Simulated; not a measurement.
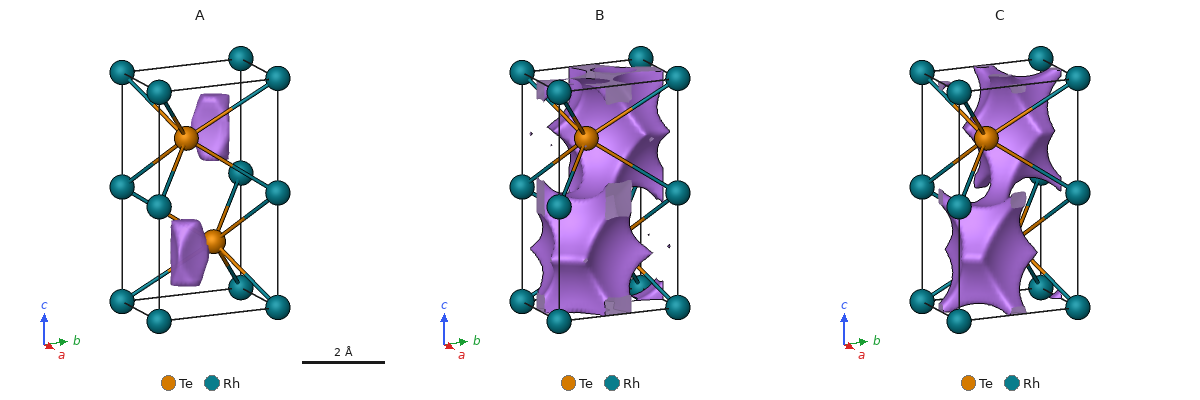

Three surfaces of the space that a probe's centre can reach in TeRh (P6_3/mmc), computed for probe radii of 0.15, 0.30, 0.65 Å, in shuffled order. Pale faces close the region where the drawn box cuts it.

Atoms are hard spheres with covalent radii (Cordero): Te 1.38 Å, Rh 1.42 Å.

The cell is taken from a calculation's input that goes back to an entry of the Crystallography Open Database (an earlier step may have relaxed or displaced it).

```
CELL_PARAMETERS angstrom
3.99000 0.00000 0.00000
-1.99500 3.45544 0.00000
0.00000 0.00000 5.66000
ATOMIC_POSITIONS crystal
Te 0.33333 0.66667 0.25000
Te 0.66667 0.33333 0.75000
Rh 0.00000 0.00000 0.00000
Rh 0.00000 0.00000 0.50000
```

Question: Which panel belongs to which radius, and what does each show?

Answer: B: 0.15 Å, a three-dimensional network, 26 % of the volume. C: 0.30 Å, a three-dimensional network, 15 % of the volume. A: 0.65 Å, isolated pockets that do not connect across cells, 2.1 % of the volume. The larger the probe, the smaller the space left to it.

The PBE single point behind this (4 atoms in its input) took 32 s of wall time on one thread (processor not recorded). The program was a development build.
